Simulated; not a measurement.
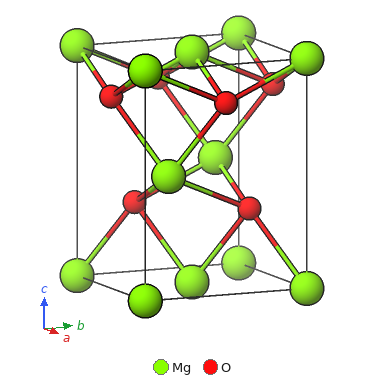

System: MgO, space group P-6m2 (No. 187). The picture shows the cell.

The given structure:
```yaml
crystal:
  lattice:
    - [1.46886, 2.54414, 2.67979]
    - [-1.46886, -2.54414, 2.67979]
    - [4.40659, -2.54414, 0.00000]
  atoms:
    - { symbol: Mg, position: [0.50000, 0.50000, 0.00000] }
    - { symbol: Mg, position: [0.25000, 0.75000, 0.50000] }
    - { symbol: Mg, position: [0.75000, 0.25000, 0.50000] }
    - { symbol: Mg, position: [0.00000, 0.00000, 0.00000] }
    - { symbol: O, position: [0.75000, 0.75000, 0.33333] }
    - { symbol: O, position: [0.50000, 0.00000, 0.83333] }
    - { symbol: O, position: [0.00000, 0.50000, 0.83333] }
    - { symbol: O, position: [0.25000, 0.25000, 0.33333] }
```

Computed with an electronic-structure code: one atom of a crystal moved along a line, all else fixed, by plane-wave density functional theory with PAW datasets, free energies less that of the undisturbed cell; scalar-relativistic. Level: PBE, no spin polarisation.

- wave cutoff: 420 eV
- k mesh: 6×6×6
- occupations: Gaussian
- smearing width: 0.05 eV
- k shift: (0, 0, 0) (mesh steps)
- start: relaxed
- moved atom: 1
- direction: (0, 1, 0) (Cartesian unit vector)

What does the calculation give for the energy change and force along the direction (sum over moved atoms) against displacement? The displacement takes the values −0.60, −0.48, −0.36, −0.24, −0.12, 0.00, 0.24, 0.36, 0.48, 0.60 Å.

The energy rises on both sides of the starting structure, which is therefore the lowest of these points. The energy change is 1.23 eV/cell at displacement −0.60 Å and 2.09 eV/cell at 0.60 Å; the lowest computed point is at displacement 0.00 Å (0.00 eV/cell), in a single well. The force along the direction (sum over moved atoms) falls from 4.0 eV/Å at displacement −0.60 Å to −8.6 eV/Å at 0.60 Å, and changes sign near 0.00 Å. The harmonic force constant k (E = k x²/2 near the start) is 7.86 eV/Å².

| displacement (Å) | energy change (eV/cell) | force along the direction (sum over moved atoms) (eV/Å) |
| --- | --- | --- |
| −0.60 | 1.23 | 4.0 |
| −0.48 | 0.80 | 3.2 |
| −0.36 | 0.46 | 2.5 |
| −0.24 | 0.21 | 1.7 |
| −0.12 | 0.05 | 0.9 |
| 0.00 | 0.00 | 0.0 |
| 0.24 | 0.26 | −2.3 |
| 0.36 | 0.63 | −3.9 |
| 0.48 | 1.22 | −6.0 |
| 0.60 | 2.09 | −8.6 |

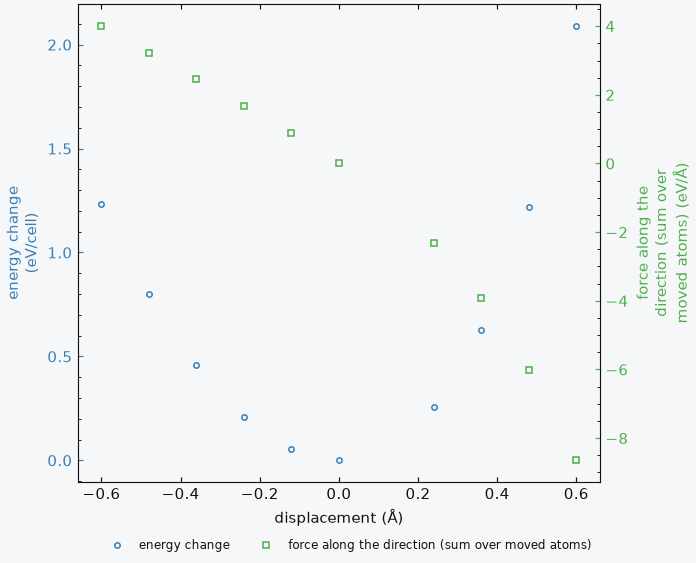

Cost: 10 of the runs behind this (PBE single point; inputs of 8 atoms) needed 7.1 to 11 s of wall time each (median 7.7 s), on one thread of Intel Xeon 6975P-C (Granite Rapids). Launch command: `dft run input.yaml --threads 1 --pin off --max-ram 2560MiB --backend cpu --events-out ev --progress --plain --runs-dir out`. The hosts were shared, and the program was a development build.
